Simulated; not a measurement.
Consider CsSnBr$_{3}$.

Space group Pm-3m. The cell comes from a database of computed structures, not from a measurement.

The calculation's input:

```
crystal:
  lattice:
    - [5.83900561, 0.0, 0.0]
    - [0.0, 5.83900561, 0.0]
    - [0.0, 0.0, 5.83900561]
  atoms:
    - { symbol: Cs, position: [0.0, 0.0, 0.0] }
    - { symbol: Sn, position: [0.5, 0.5, 0.5] }
    - { symbol: Br, position: [0.5, 0.0, 0.5] }
    - { symbol: Br, position: [0.5, 0.5, 0.0] }
    - { symbol: Br, position: [0.0, 0.5, 0.5] }
basis:
  ecutwfc: 420
  fft_grid_basis: typed
kpoints:
  mp_grid: { grid: [6, 6, 6] }
hamiltonian:
  xc: pbe
  pseudopotentials: { kind: paw }
scf:
  occupations: { method: gaussian, width: 0.05 }
output:
  forces: true
  stress: true
  eigenvalues: true
  bader: true
  write_density: true
  volumetric_format: npy
  elf: true
```

Command:

```sh
dft run input.yaml --threads 1 --pin off --max-ram 3072MiB --backend cpu --events-out ev --progress --plain --runs-dir out
```

The picture shows the conventional cell (a = 5.84 Å, b = 5.84 Å, c = 5.84 Å, α = 90.00°, β = 90.00°, γ = 90.00°).

The calculation used an electronic-structure code, DFT PBE, scalar-relativistic, plane waves, PAW.

### What will a map of ρ − Σ ρ(atoms) show?

Br–Sn (2.92 Å): Δρ is +0.02 e/Å³ at the midpoint. Over the whole cell, outside the masked cores, the largest gain lies at the edge of the masked core of Br, and the largest loss, 0.03 e/Å³, lies 1.3 Å from a tin nucleus. The rearranged charge, half the integral of |Δρ|, is about 0.17 e an atom. Bader charges: Cs +0.88, Sn +1.13 and Br −0.67 e.

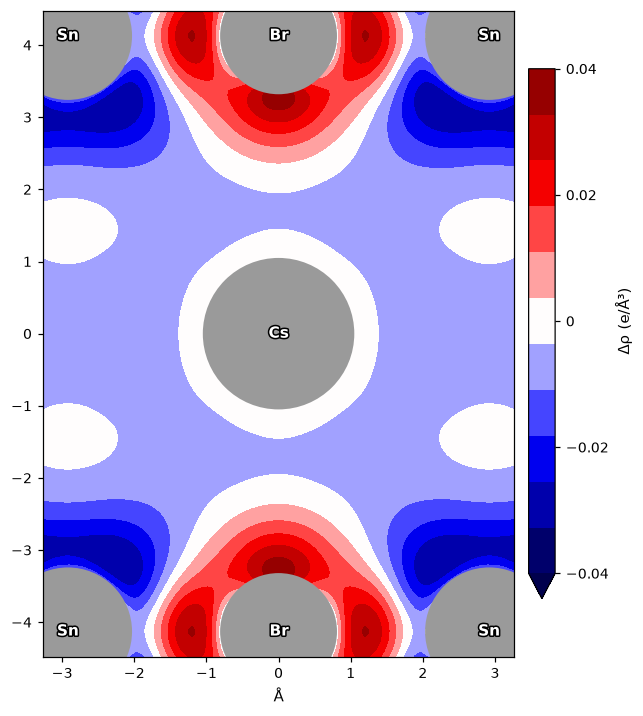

Computed deformation density: a map on the (11̄0) plane of the conventional cell, with grey discs over the atomic cores.

Cores are masked to 1.0 Å (Cs), 0.9 Å (Sn) and 0.8 Å (Br).

The plotted fields are those of the smooth pseudo-waves, so they aren't physical inside the PAW spheres.

Run time: 55 s on 1 thread of Arm Neoverse N1, with other jobs on the host, peak memory 0.44 GiB.
